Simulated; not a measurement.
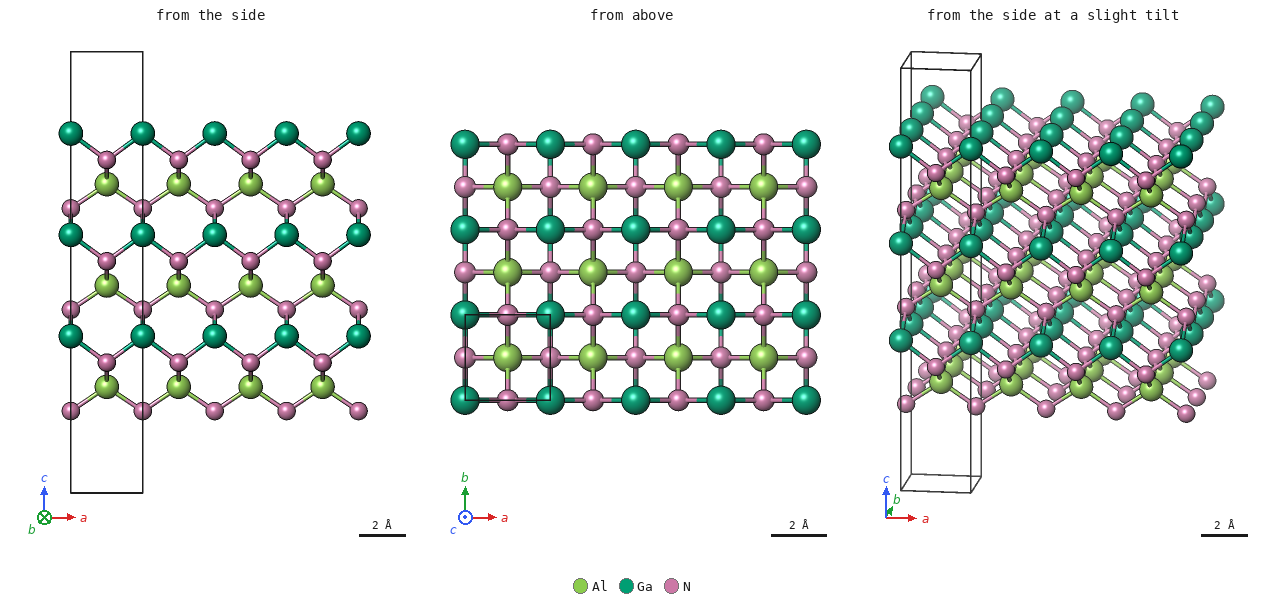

A ball-and-stick picture of a periodic slab, seen from the side, from above and from the side at a slight tilt. The surface normal points up in side views; the box is the simulation cell. 4×3 cells are drawn in the plane, with atoms at the edges repeated.

The cell holds 3 Al, 3 Ga, 6 N.

Which species face the vacuum on either side?

The top face ends in Ga, the bottom face in N. The faces differ, so the slab can carry a dipole.

Read the thickness off the scale bar.

About 12 Å from the lowest to the highest atom, with about 7 Å of vacuum to the next image.

How are the atomic planes stacked?

Twelve planes: Ga / N / Al / N / Ga / N / Al / N / Ga / N / Al / N.

The cell started as a structure listed in the Materials Project. The crystal was then opened or pressed together across a cut. A calculation with the program used it as input.

At this level of theory the run's own cell isn't at rest (forces up to 1.7 eV/Å), so its distances can differ from those at equilibrium, the more so the softer the solid.

The r2SCAN single point behind this (12 atoms in its input) took 38 s (wall time) on 2 threads of AMD EPYC 7R32 (Zen 2), with a peak memory of 0.89 GiB. Launch command: `dft run input.yaml --threads 2 --pin off --max-ram 5120MiB --backend cpu --events-out ev --progress --plain --runs-dir out`. The host was shared, and the program was a development build.
